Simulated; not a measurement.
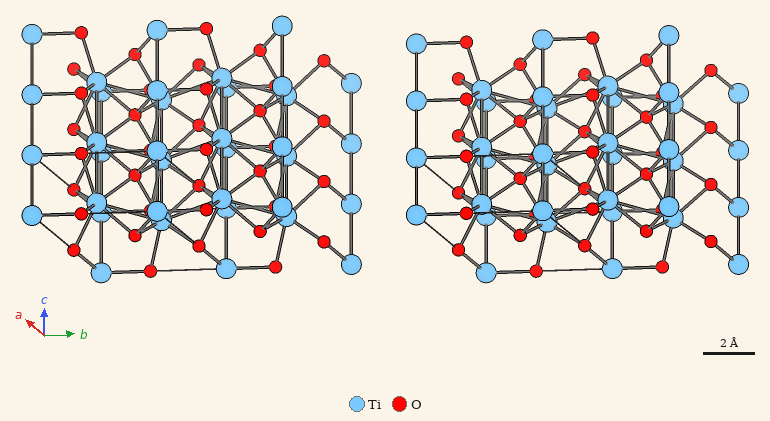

Two geometries of crystalline TiO (set up in P-62m), drawn at one scale. One is the start of a relaxation, the other its converged end. A ball-and-stick model of the cell of the calculation, repeated 1 × 2 × 3 with one cell outlined, seen from a free direction.

All numbers below come from DFT PBEsol, scalar-relativistic, plane waves, PAW. Settings: plane-wave cutoff 420 eV; k-point mesh 3 × 3 × 2; occupations gaussian; smearing width 0.1 eV; no spin polarisation; cell and atoms relaxed; force threshold 0.01 eV/Å; at most 60 steps.

Which geometry has the lower energy?

The right one is the relaxed one. Case: relaxed kmesh: [3, 3, 2] Gamma-centred. Over 5 accepted moves (7 points after the start) the energy falls by 39.8 meV per atom. The largest force component goes from 0.2 to 0.0001 eV/Å. The pressure goes from −7.80 to 0.00 GPa. The SCF was repeated twice at an unchanged geometry on a basis and grid sized afresh for the cell, which shifted the energy by 0.9 meV per atom at most. The largest moves relative to the cell, 0.010 Å, are those of O atoms. Ti stays in place. Cell: a = b 4.989 → 5.034 Å (+0.9 %), c 2.873 → 2.714 Å (−5.5 %). Volume −3.8 %. Near-neighbour distances that change, for instance: Ti–Ti 2.873 → 2.714 Å, O–Ti 2.101 → 2.055 Å, O–Ti 1.968 → 1.996 Å, Ti–Ti 2.880 → 2.907 Å. Bond angles that change, for instance: Ti–O–Ti 86.3° → 82.6°, Ti–O–Ti 86.5° → 90.0°. The space group stays P-62m (No. 189). The run took 14 s on 1 thread of Arm Neoverse V1, with other jobs on the host, peak memory 0.3 GiB.

Limits of the set-up: the k-point mesh may be coarse for a cell with partly filled bands.
